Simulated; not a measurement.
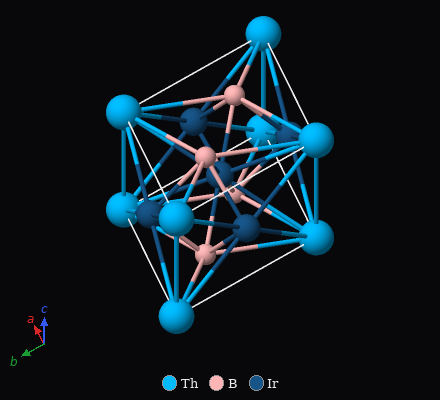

ThB$_{2}$Ir$_{3}$ (P6/mmm, No. 191): the end point of a relaxation at fixed volume with DFT PBEsol, scalar-relativistic, plane waves, PAW.

```
Th B Ir
1.0
     5.44984    0.00000    0.00000
    -2.72492    4.71970    0.00000
     0.00000    0.00000    3.20441
Th B Ir
1 2 3
Cartesian
  0.0000 0.0000 0.0000
  0.0000 3.1465 0.0000
  2.7249 1.5732 0.0000
  2.7249 0.0000 1.6022
  1.3625 2.3598 1.6022
  -1.3625 2.3598 1.6022
```

What will an iDPC-like image along [210] show? Simulated as the projected potential of neutral atoms (B = 0.8 Å²) blurred by a 0.57 Å probe, the thin-sample limit of integrated differential phase contrast. Shot noise was added.

Answer. The columns repeat on a rectangular net of 2.72 × 3.20 Å (plane group p2mm). The brightest columns hold 2 Ir per repeat; in falling brightness follow 1 Th + 2 B (about 80 %), 1 Ir (about 50 %). Brightness is counted from the darkest point of the image. The closest visible columns (Ir and Ir) are 1.36 Å apart in projection. Along the beam the structure repeats every 9.44 Å (by the cell; the image doesn't show it).

```tsv
column	atoms along the beam per repeat	peak brightness
Ir	2 Ir	100 %
Th + 2 B	1 Th, 2 B	80 %
Ir	1 Ir	50 %
```

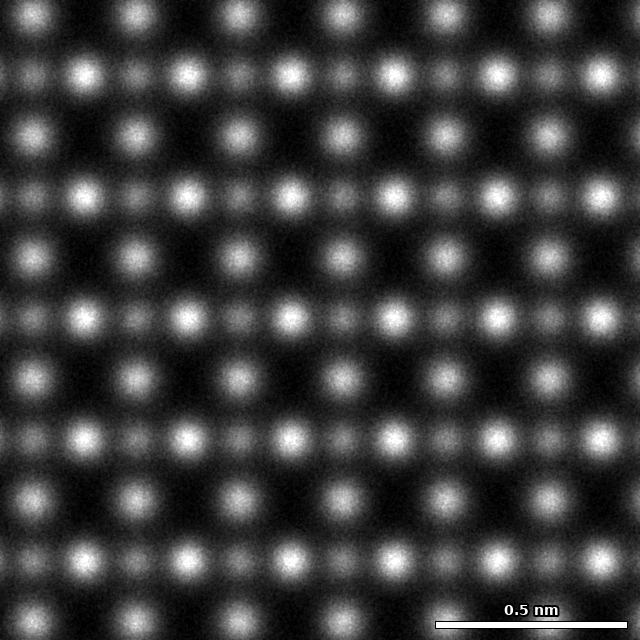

The simulated image.

Time and hardware: a run of the PBEsol fixed-volume relaxation behind this (6 atoms in its input) took 5.9 s (wall time) on 4 threads of Arm Neoverse V1, with a peak memory of 0.51 GiB. Launch command: `dft run input.yaml --threads 4 --pin off --max-ram 8192MiB --backend cpu --events-out ev --progress --plain --runs-dir out`. The host was shared, and the program was a development build.
